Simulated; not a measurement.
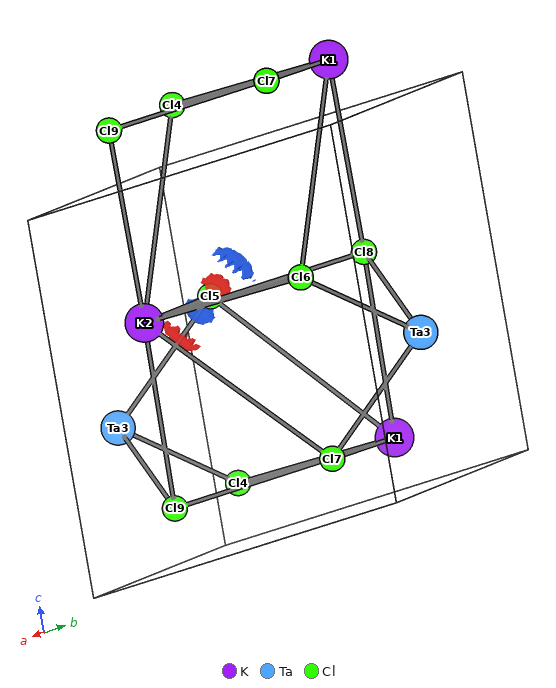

K2TaCl6: one atom of the 9-atom cell (and its periodic copies) was moved a little. Density after less density before, blue at +0.3 and red at −0.3 e/Å³, seen slightly off an axis; cell a = 7.07 Å, b = 7.07 Å, c = 7.07 Å, α = 60.00°, β = 60.00°, γ = 60.00°. The lobes lie largely inside the PAW sphere, where the density is a smoothed one.

Space group Fm-3m. It comes out metallic: the primitive cell's electron count is odd and spin wasn't tried, so the real compound may order its spins or charges.

Method: DFT PBE, scalar-relativistic, plane waves, PAW.

Q: Find the displaced atom and its direction.

A: Cl5 moved towards the blue lobe, up and to the right in the picture. In the run the shift was 0.10 Å along [−1 1 1] in the axes of the cell drawn.

Q: How much does the computed force on the atom change?

A: The force on it changes by 0.90 eV/Å along the move, against it: a stiffness of about 9 eV/Å² for this sublattice shift.

Of two timed runs behind this (inputs of 9 atoms), the shorter needed 32 s of wall time and the longer 48 s, on 2 threads of Arm Neoverse V1. The hosts were shared with other jobs. The program was a development build.
